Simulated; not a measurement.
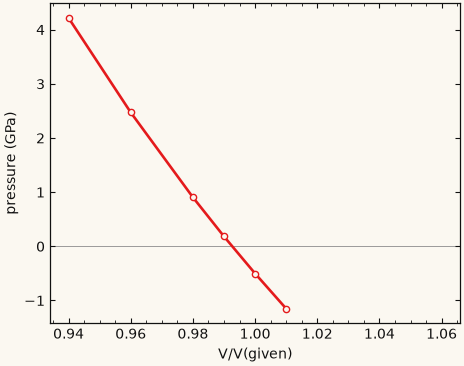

The picture above shows the pressure against V/V(given) for YTe, space group Fm-3m (No. 225).

Starting cell:
```
CELL_PARAMETERS angstrom
0.00000 3.04750 3.04750
3.04750 0.00000 3.04750
3.04750 3.04750 0.00000
ATOMIC_POSITIONS crystal
Y 0.00000 0.00000 0.00000
Te 0.50000 0.50000 0.50000
```

How it was computed, with an electronic-structure code: periodic Kohn-Sham DFT of a crystal at fixed atoms, scaled to the stated factor times the given cell; pressure positive in compression. Level: PBEsol.

```json
{"setting": "method", "value": "all-electron PAW"}
{"setting": "relativity", "value": "scalar"}
{"setting": "k mesh", "value": "12×12×12"}
{"setting": "occupations", "value": "Fermi–Dirac"}
{"setting": "smearing width", "value": "0.05 eV"}
{"setting": "nucleus", "value": "Gaussian"}
```

V(given) is 28.30 Å³/atom.

The points at V/V(given) 1.02, 1.04 and 1.06 are left out of the plot. What values does the calculation give there?

```tsv
V/V(given)	pressure (GPa)
1.02	-1.766
1.04	-2.899
1.06	-3.916
```

Keep in mind: no spin-orbit coupling on heavy atoms.

Timing: 9 timed runs behind this (inputs of 2 atoms) took 9.3 to 16 s of wall time each (median 11 s), on one thread of Intel Xeon Platinum 8488C (Sapphire Rapids). Launch command: `dft run input.yaml --threads 1 --pin off --max-ram 3072MiB --backend cpu --events-out ev --progress --plain --runs-dir out`. The hosts were shared, and the program was a development build.
